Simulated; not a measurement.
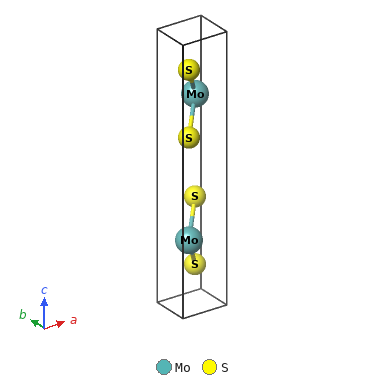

System: MoS₂, space group P6_3/mmc (No. 194). The picture shows the cell.

Structure:
```xyz
6
Lattice="-3.1414 0.0000 0.0000 -1.5707 -2.7206 0.0000 0.0000 0.0000 12.5788" Properties=species:S:1:pos:R:3 pbc="T T T"
Mo   -1.5707   -0.9069    3.1447
Mo   -3.1414   -1.8137    9.4341
S    -1.5707   -0.9069    7.8750
S    -3.1414   -1.8137    1.5856
S    -1.5707   -0.9069   10.9932
S    -3.1414   -1.8137    4.7038
```

Method: rigid slide of a crystal across a plane by tilting cell vector c, one fault a cell, unrelaxed, by plane-wave density functional theory with PAW datasets, free energies less that of the undisturbed cell; scalar-relativistic. Level: PBEsol, no spin polarisation.

- wave cutoff: 420 eV
- k mesh: 10×10×2
- occupations: Gaussian
- smearing width: 0.05 eV
- k shift: (0, 0, 0) (mesh steps)
- start: relaxed
- height of the cut: 0 (fraction of cell vector c)
- slip vector: (1, 1) (multiples of cell vectors a and b)

What does the calculation give for the fault energy and shear traction against slip? The slip takes the values 0.0000, 0.0833, 0.1667, 0.2500, 0.3333, 0.4167, 0.5000, 0.5833, 0.6667, 0.7500, 0.8333, 0.9167.

The highest fault energy among the points, a lower bound to the barrier to rigid slip along this vector, is 190 mJ/m² at slip 0.667; a local minimum of 30.5 mJ/m² at slip 0.333 lies on this line, which needn't make it a metastable fault. The shear traction goes from 0.00 GPa at slip 0.0000 to −0.96 GPa at 0.9167, not monotonically, with a high of 1.41 GPa at 0.5000 and a low of −1.69 GPa at 0.8333. The spacing at cut is 3.17 Å.

```tsv
slip (fraction of the slip vector)	fault energy (mJ/m²)	shear traction (GPa)
0.0000	0.0	0.00
0.0833	13.2	0.47
0.1667	31.9	0.28
0.2500	35.3	-0.10
0.3333	30.5	0.00
0.4167	44.8	0.70
0.5000	94.2	1.41
0.5833	159.0	1.25
0.6667	190.4	0.00
0.7500	157.3	-1.36
0.8333	83.5	-1.69
0.9167	20.8	-0.96
```

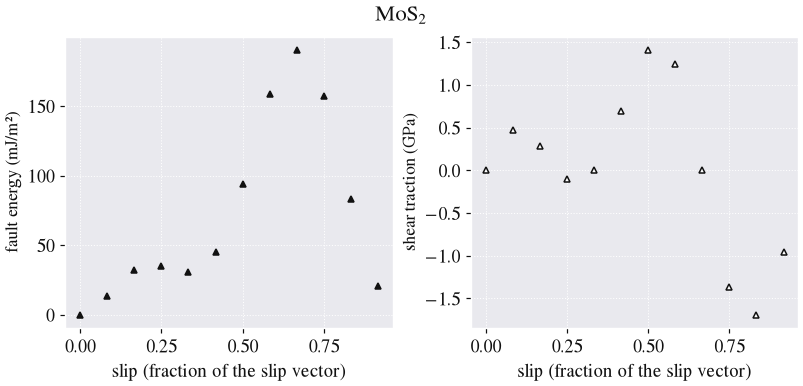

Timing: 12 of the runs behind this (PBEsol single point; inputs of 6 atoms) took 2.9 to 6.3 s of wall time each (median 5 s), on 2 threads of Arm Neoverse V2. Launch command: `dft run input.yaml --threads 2 --pin off --max-ram 5120MiB --backend cpu --events-out ev --progress --plain --runs-dir out`. The hosts were shared, and the program was a development build.
